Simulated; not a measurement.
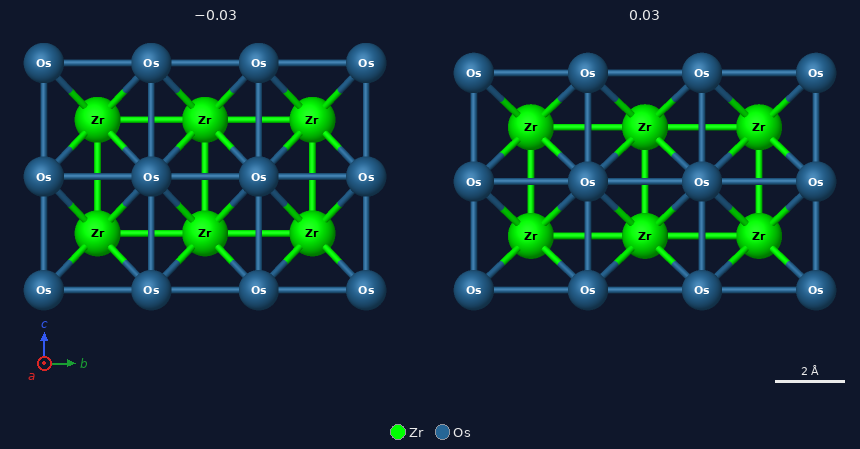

Solid ZrOs (set up in Pm-3m), under biaxial strain in the a–b plane (c relaxed, atoms fixed by symmetry), with energies (extrapolated to zero smearing) counted from the relaxed crystal, which is the row at zero. The picture shows the first and the last member. Style: ball-and-stick. Shown: the cell of the calculation, repeated 1 × 3 × 2 with one cell outlined, along the a axis.

Computed with an electronic-structure code: DFT PBEsol, scalar-relativistic, plane waves, PAW. Set-up: plane-wave cutoff 420 eV; k-point mesh 16 × 16 × 16; occupations gaussian; smearing width 0.1 eV; no spin polarisation; force threshold 0.008 eV/Å.

```
strain  energy (meV/atom)  a (Å)  c (Å)
 −0.03              42.37  3.150  3.330
 −0.02              18.59  3.182  3.297
 −0.01               4.48  3.215  3.271
   0.0               0.00  3.247  3.247
  0.01               4.51  3.280  3.224
  0.02                  ?      ?      ?
  0.03              39.89  3.345  3.184
```

Question: Estimate the missing row from the others, and compare with the calculation.

Answer: A parabola through three neighbouring rows (0.0, 0.01, 0.03) gives, with Lagrange weights, (−0.3333)(0.00) + (1.0000)(4.51) + (0.3333)(39.89) = 17.81 meV/atom. The calculation gives 17.81 meV/atom (a = 3.312 Å, c = 3.203 Å). The estimate is right to the digits shown. From the first member to the last: Zr–Zr 3.150 → 3.345 Å, Os–Os 3.150 → 3.345 Å, Zr–Zr 3.330 → 3.184 Å.

The whole series:

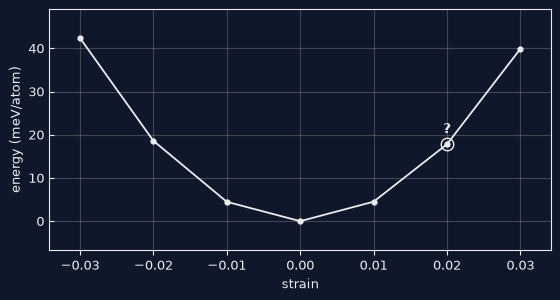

Whether another phase lies lower wasn't checked.

Wall-clock times with 2 atoms in the input, where recorded: PBEsol single point, 4.2 s; PBEsol cell relaxation (6 runs), 50 to 64 s each. They ran on one thread of Arm Neoverse V2. Launch command: `dft run input.yaml --threads 1 --pin off --max-ram 2560MiB --backend cpu --events-out ev --progress --plain --runs-dir out`. Each time covers all that its run computed. The hosts were shared, and the program was a development build.
